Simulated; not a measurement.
# Single-point calculation, with input and output: InSe

System: InSe (C2/m, 8 atoms in the cell).
Method: DFT r2SCAN, scalar-relativistic, plane waves, PAW, no spin polarisation.

The structure derives from an entry of the Crystallography Open Database. It belongs to a series of runs on one base structure; here: the same crystal in its conventional cell.

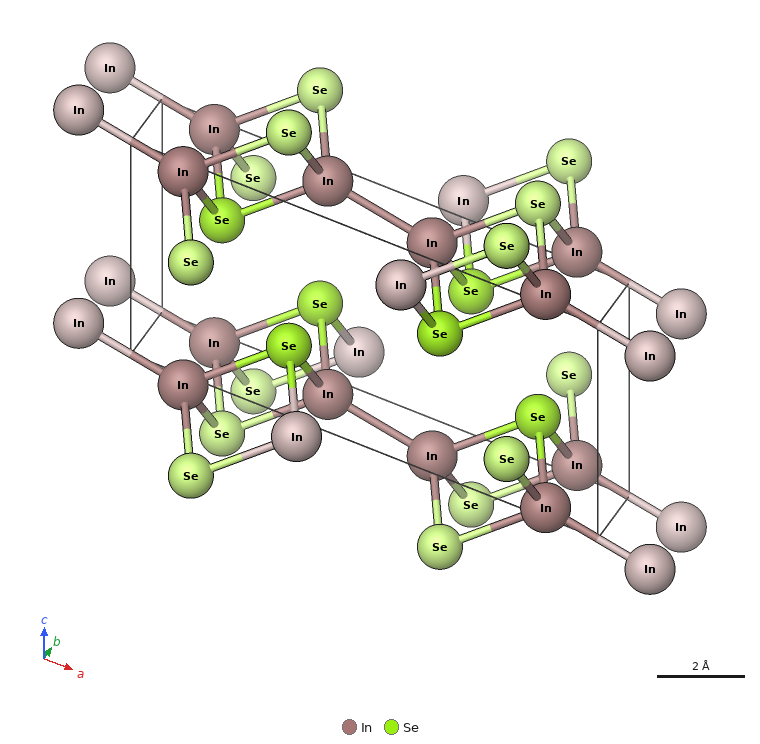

*The structure as given in the input (ball-and-stick view of the cell of the calculation, seen slightly off an axis; neighbours outside the cell are drawn fainter).*

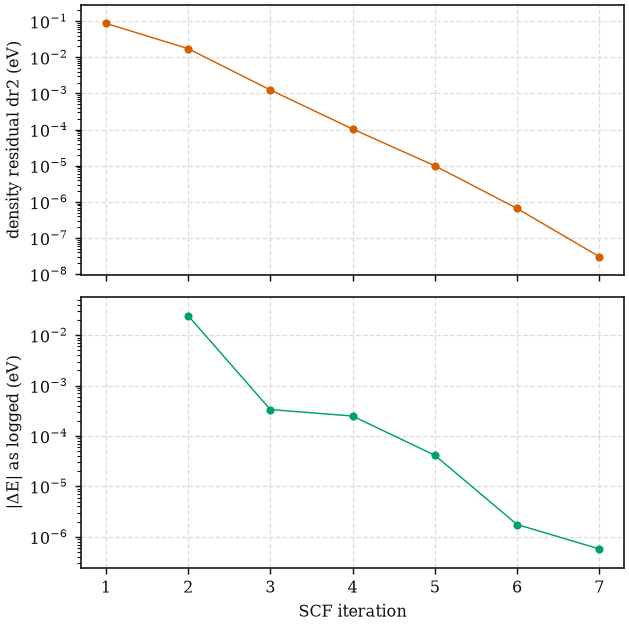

*Convergence of the self-consistent field: density residual dr2 and size of the energy change against the SCF iteration.*

The residual falls at every step.

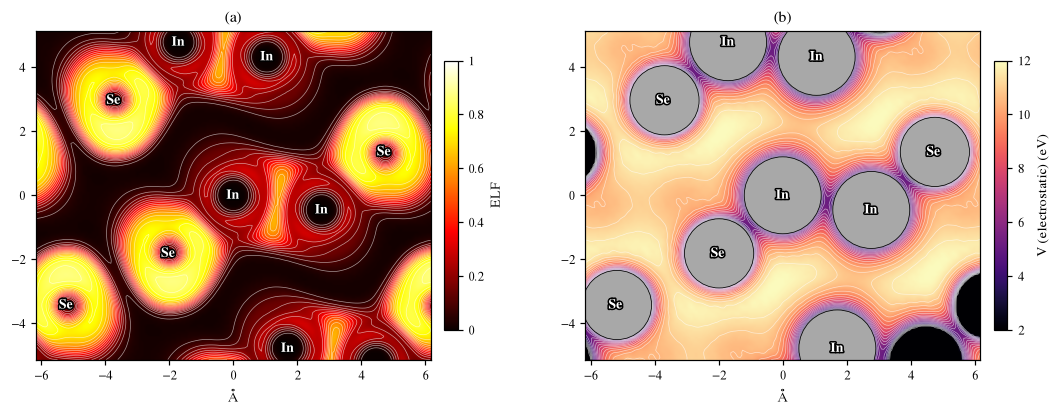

*(a) electron localisation function; (b) electrostatic potential (local pseudopotential plus Hartree) felt by an electron on the (010) plane of the conventional cell. Grey discs, where drawn, cover atomic cores.*

The section cuts through In and Se sites. In–Se (2.69 Å): the ELF is about 0.55 at the midpoint. In–In (2.80 Å): the ELF peaks at about 0.60 between the atoms. Outside the cores the potential energy rises away from the atoms and is highest about 2.0 Å from the nearest atoms; outside the discs it spans about 10 eV, and its zero is arbitrary. Core electrons are frozen (PAW), so the fields are smoothed inside the atomic spheres.

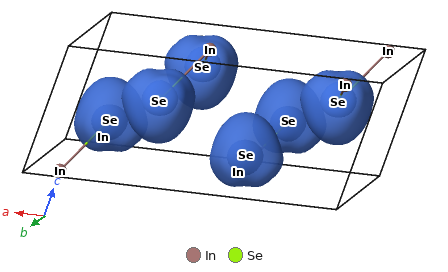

*Isosurface of the ELF at 0.7 (blue), seen at an oblique angle. Core shells and regions of very low density are left out. Sticks mark near contacts. The outline is the cell set on symmetry axes.*

Profiles from the grid: In–Se (2.68 Å): the ELF is about 0.50 at the midpoint. In–In (2.80 Å): the ELF peaks at about 0.60 between the atoms.

These pictures come from the run below.

## Input
```yaml
crystal:
  lattice:
    - [11.6317504704, 0.0, 0.0]
    - [0.0, 4.1010987907, 0.0]
    - [-1.7056970293, 0.0, 4.7801344984]
  atoms:
    - { symbol: In, position: [0.3881706587, 0.5, 0.0478327468] }
    - { symbol: In, position: [0.1118293413, 0.0, 0.9521672532] }
    - { symbol: In, position: [0.8881706587, 0.0, 0.0478327468] }
    - { symbol: In, position: [0.6118293413, 0.5, 0.9521672532] }
    - { symbol: Se, position: [0.1618440279, 0.5, 0.6685497164] }
    - { symbol: Se, position: [0.3381559721, 0.0, 0.3314502836] }
    - { symbol: Se, position: [0.6618440279, 0.0, 0.6685497164] }
    - { symbol: Se, position: [0.8381559721, 0.5, 0.3314502836] }
basis:
  ecutwfc: 500
kpoints:
  mp_grid: { grid: [4, 8, 6] }
hamiltonian:
  xc: r2scan
scf:
  occupations: { method: gaussian, width: 0.02 }
output:
  forces: true
  stress: true
  eigenvalues: true
  write_density: true
  write_potential: true
  elf: true
  volumetric_format: npy
```

Command:
```bash
dft run input.yaml --threads 1 --pin off --max-ram 2560MiB --backend cpu --events-out ev --progress --plain --runs-dir out
```

## The program's output
```
Engine: dft, aarch64-unknown-linux-gnu
Pseudopotentials: kind: paw
Pseudopotential: In, paw, valence charge 13, recommended cutoff 500 eV (meta_gga), In.paw
Pseudopotential: Se, paw, valence charge 16, recommended cutoff 500 eV (meta_gga), Se.paw
Functional definition: r2SCAN
  parameter k0 = 0.174
  parameter k1 = 0.065
  parameter a1 = 4.9479
  exchange = r2scan_x(k0 = k0, k1 = k1, a1 = a1)
  correlation = r2scan_c
Crystal: 8 atoms, lattice volume = 228.027 Å³
Basis set: ecut = 500 eV, 5783 PW (Γ), exchange–correlation on 360×120×160 points (64 copies of the dense FFT grid, shifted against one another)
Bands: 70, of which v1, the nominal top of the filled ones, is band 58 counted from 1 (57 counted from 0)
Symmetry: 8 space group operations
Space group: C2/m (ITA 12), of the structure as read, at distance tolerance 6.1e-5 Å
k-points: 70 of 192
Non-local potential: In, projectors of the file, l = 0: 2, l = 1: 2, l = 2: 2, l = 3: 2
Non-local potential: Se, projectors of the file, l = 0: 2, l = 1: 2, l = 2: 3, l = 3: 1
PAW form: soft (Blöchl's): semilocal exchange-correlation on the pseudo side does not see the compensation charge
PAW frozen core: In, regenerated for the run's functional (the file was generated under x = pbe(κ = 0.804, μ = 0.2195149727645171), c = pbe(β = 0.06672455060314922))
PAW frozen core: Se, regenerated for the run's functional (the file was generated under x = pbe(κ = 0.804, μ = 0.2195149727645171), c = pbe(β = 0.06672455060314922))
PAW one-centre angular grid: In, 590 points (default); XC on 289 of its mesh's 2783 points in the sphere
PAW one-centre angular grid: Se, 590 points (default); XC on 160 Gauss nodes
Initial density: superposition of atomic densities (neutral atoms: chi_scale 0, normalization atom), corrected by the library's trained network
Initial wavefunctions: pseudopotential atomic-orbital guess
Functional: x = r2scan, c = r2scan; τ floored in thin density (d = 2e-4 eV/Å³)
SCF iter   1: F=—  HF=-44364.962141 eV  |F-HF|=—  |Δ(HF+E_count)|=         —  Δρ=6.71e-3  dr2=8.72e-2  dr2_τ=2.81e-2  ethr=1.77e-3  ⟨swp⟩=6.2  Hψ=19374  notcnv=0  defer=22
preconditioner: auto → Resta (q_TF=auto, 2.438 Å⁻¹)  ε∞=3.1  [insulator: Δε(μ)=1.533 eV  Ē_g=14.699 eV  σ=0.020 eV  W_gap=1.00  n_scr=56 (ndim 8)  ℏωp=21.4 eV  f_vac=0.049  D(μ)=0.00/eV (n_scr^D=0)  ε∞_Penn≈3.1]
SCF iter   2: F=—  HF=-44364.986642 eV  |F-HF|=—  |Δ(HF+E_count)|=   2.45e-2  Δρ=2.96e-3  dr2=1.74e-2  dr2_τ=6.13e-4  ethr=7.52e-5  ⟨swp⟩=2.7  Hψ=9000  notcnv=0  defer=379
SCF iter   3: F=—  HF=-44364.986977 eV  |F-HF|=—  |Δ(HF+E_count)|=   3.35e-4  Δρ=7.50e-4  dr2=1.25e-3  dr2_τ=3.33e-5  ethr=1.50e-5  ⟨swp⟩=3.0  Hψ=7642  notcnv=0  defer=379
SCF iter   4: F=—  HF=-44364.987226 eV  |F-HF|=—  |Δ(HF+E_count)|=   2.49e-4  Δρ=2.32e-4  dr2=1.04e-4  dr2_τ=3.85e-6  ethr=1.08e-6  ⟨swp⟩=3.0  Hψ=8563  notcnv=0  defer=379
SCF iter   5: F=—  HF=-44364.987267 eV  |F-HF|=—  |Δ(HF+E_count)|=   4.15e-5  Δρ=6.03e-5  dr2=1.00e-5  dr2_τ=2.99e-7  ethr=8.99e-8  ⟨swp⟩=3.0  Hψ=8581  notcnv=0  defer=379
SCF iter   6: F=—  HF=-44364.987266 eV  |F-HF|=—  |Δ(HF+E_count)|=   1.75e-6  Δρ=1.47e-5  dr2=6.61e-7  dr2_τ=1.63e-8  ethr=8.65e-9  ⟨swp⟩=2.0  Hψ=6988  notcnv=0  defer=379
SCF iter   7: F=-44364.987266 eV  HF=-44364.987266 eV  |F-HF|=1.40e-8  |Δ(HF+E_count)|=   5.74e-7  Δρ=3.52e-6  dr2=3.07e-8  dr2_τ=1.56e-9  ethr=8.62e-11  ⟨swp⟩=13.8  Hψ=36513  notcnv=0
SCF 1 converged in 7 iterations: F = -44364.987266 eV  dr2 = 3.07e-8
  Residual-converged pass: ⟨swp⟩=1.0  Hψ=5181  notcnv=0  max |occ|·‖R‖ = 7.0e-9 eV (tolerance 1.0e-8 eV)  dr2=3.07e-8  dr2_τ=1.56e-9  dr2_onsite=3.25e-9  max |Δocc| = 0.0e0
  greatest PAW one-centre occupation: 1.000 electrons in one spin orbital (limit 2), on the Se atom at site 7 (counted from 0), in its partial waves of l = 2
SCF converged after 7 iterations
Free energy (F): -44364.987266 eV
Harris-Foulkes:  -44364.987266 eV  (|F-HF|=1.40e-8)
Internal energy: -44364.987266 eV  (E = F + TS)
E sigma→0 (E₀):  -44364.987266 eV
Fermi energy:    7.718670 eV
--- Per-component energies (eV) ---
  E_band       = -1866.465938
  E_kinetic    = 1444.428830
  E_local      = -15540.448720  (includes V_loc(G=0)·N_el)
  E_nonlocal   = -909.704498
  E_hartree    = 7180.692100
  E_xc         = -1195.612176
  E_vxc        = -847.280362  (∫ρ·V_xc dr)
  E_paw        = -24438.674859  (= ΣΔE_a)
  E_vpaw       = -424.820141  (= ΣTr[D̂ρ^β])
  E_aug_tail   = -0.000798  (compensation charges beyond the density's cutoff)
  E_vtau       = 49.978435  (kinetic-family band-sum trace: ∫τ·v_τ [+ j·A + Jᵃ·Aᵃ] dr)
  E_ewald      = -10902.470248
  E_core_change = -3.196898  (= ΣΔE_core)
  E_smearing   = -0.000000  (= −TS)
  E_closure    = 0.000000  (closes the sum)
  Σ components = -44364.987266   (vs F -44364.987266, Δ=0.00e0)
--- Forces (eV/Å), atoms counted from 1 ---
  atom   1  In    -0.00273105    -0.00000000    -0.00027849
  atom   2  In     0.00273105     0.00000000     0.00027849
  atom   3  In    -0.00273105    -0.00000000    -0.00027849
  atom   4  In     0.00273105     0.00000000     0.00027849
  atom   5  Se    -0.00359999    -0.00000000     0.00060650
  atom   6  Se     0.00359999     0.00000000    -0.00060650
  atom   7  Se    -0.00359999    -0.00000000     0.00060650
  atom   8  Se     0.00359999     0.00000000    -0.00060650
  max |Σ_I F_I| component: 1.73e-18 eV/Å
--- Stress (GPa, compression-positive) ---
       -0.021275      -0.000000      -0.014791
       -0.000000       0.015117      -0.000000
       -0.014791      -0.000000       0.002339
  P = ⅓ Tr σ = -0.0013 GPa (-0.013 kbar)
--- Band table (eV; the first three rows and the last of 70) ---
  k-point 0: bands = ["-40.7693", "-40.7691", "-40.7689", "-40.7689", "-40.7688", "-40.7687", "-40.7685", "-40.7684", "-40.7438", "-40.7438", "-40.7437", "-40.7437", "-40.7435", "-40.7434", "-40.7434", "-40.7433", "-40.7318", "-40.7318", "-40.7318", "-40.7317", "-8.0644", "-8.0312", "-7.9411", "-7.8894", "-7.8119", "-7.7827", "-7.7507", "-7.7172", "-7.6989", "-7.6774", "-7.6755", "-7.6750", "-7.6369", "-7.6231", "-7.5851", "-7.5686", "-7.5400", "-7.4624", "-7.3801", "-7.3743", "-6.6523", "-6.3835", "-5.2338", "-4.9095", "1.0898", "2.2572", "2.9173", "3.1155", "3.3137", "4.5552", "4.5980", "4.7100", "4.9373", "5.5973", "5.7446", "5.8133", "6.2447", "6.9531", "8.8601", "10.0383", "10.0424", "10.2970", "10.8268", "11.0986", "11.3176", "12.2042", "12.8956", "13.0043", "13.0091", "13.5983"]
  k-point 1: bands = ["-40.7693", "-40.7691", "-40.7689", "-40.7688", "-40.7688", "-40.7687", "-40.7685", "-40.7684", "-40.7438", "-40.7437", "-40.7437", "-40.7437", "-40.7435", "-40.7434", "-40.7434", "-40.7433", "-40.7318", "-40.7318", "-40.7317", "-40.7317", "-8.0693", "-8.0319", "-7.9402", "-7.8941", "-7.8123", "-7.7818", "-7.7513", "-7.7160", "-7.7009", "-7.6787", "-7.6766", "-7.6753", "-7.6361", "-7.6225", "-7.5826", "-7.5684", "-7.5398", "-7.4623", "-7.3823", "-7.3755", "-6.5528", "-6.3521", "-5.2240", "-5.0230", "0.9322", "1.9749", "2.8705", "3.0093", "3.5277", "4.1522", "4.6684", "4.9841", "5.0548", "5.8326", "6.0292", "6.1449", "6.1542", "6.8618", "8.9093", "9.5267", "9.7075", "10.1711", "11.2582", "11.3365", "11.5138", "11.8564", "12.7214", "12.8912", "13.4226", "13.8076"]
  k-point 2: bands = ["-40.7693", "-40.7691", "-40.7689", "-40.7688", "-40.7688", "-40.7687", "-40.7685", "-40.7684", "-40.7438", "-40.7437", "-40.7437", "-40.7437", "-40.7436", "-40.7434", "-40.7434", "-40.7434", "-40.7318", "-40.7318", "-40.7317", "-40.7317", "-8.0779", "-8.0336", "-7.9388", "-7.9020", "-7.8132", "-7.7805", "-7.7524", "-7.7134", "-7.7050", "-7.6813", "-7.6799", "-7.6747", "-7.6348", "-7.6214", "-7.5777", "-7.5680", "-7.5394", "-7.4622", "-7.3869", "-7.3779", "-6.2935", "-6.2842", "-5.3110", "-5.2120", "0.7906", "1.5557", "2.4742", "2.4756", "4.1512", "4.3885", "4.9713", "5.0937", "5.6398", "5.8531", "5.8928", "6.3034", "6.4476", "6.6247", "8.8762", "9.1383", "9.2787", "10.3493", "11.0225", "11.4206", "11.5739", "12.2877", "12.4259", "13.3699", "13.5485", "13.8890"]
  k-point 69: bands = ["-40.7690", "-40.7690", "-40.7688", "-40.7688", "-40.7686", "-40.7686", "-40.7686", "-40.7686", "-40.7437", "-40.7437", "-40.7436", "-40.7436", "-40.7436", "-40.7436", "-40.7435", "-40.7435", "-40.7317", "-40.7317", "-40.7317", "-40.7317", "-8.0720", "-8.0720", "-8.0096", "-8.0096", "-7.9195", "-7.9195", "-7.7617", "-7.7617", "-7.6748", "-7.6748", "-7.6636", "-7.6636", "-7.6191", "-7.6191", "-7.5924", "-7.5924", "-7.5036", "-7.5036", "-7.3456", "-7.3456", "-5.2686", "-5.2686", "-5.1229", "-5.1229", "1.3150", "1.3150", "1.6613", "1.6613", "3.5837", "3.5837", "4.0160", "4.0160", "4.7958", "4.7958", "4.8612", "4.8612", "5.6591", "5.6591", "9.8009", "9.8009", "10.7275", "10.7275", "10.9497", "10.9497", "12.2353", "12.2353", "13.6037", "13.6037", "14.6470", "14.6470"]
```

## Summary

```json
{"quantity": "outcome", "value": "converged"}
{"quantity": "space group (tolerance 0.01 Å)", "value": "C2/m (12)"}
{"quantity": "electrons treated", "value": "116"}
{"quantity": "free energy", "value": "−44364.9873 eV"}
{"quantity": "Fermi energy", "value": "7.719 eV"}
{"quantity": "gap on the k-point mesh", "value": "1.53 eV"}
{"quantity": "pressure", "value": "0.00 GPa"}
{"quantity": "largest force (length of the vector)", "value": "0.004 eV/Å"}
{"quantity": "hardware", "value": "1 thread of Arm Neoverse V2, 24 GiB of memory available, shared host"}
{"quantity": "wall time", "value": "2.4 min"}
{"quantity": "peak memory", "value": "1.6 GiB"}
```
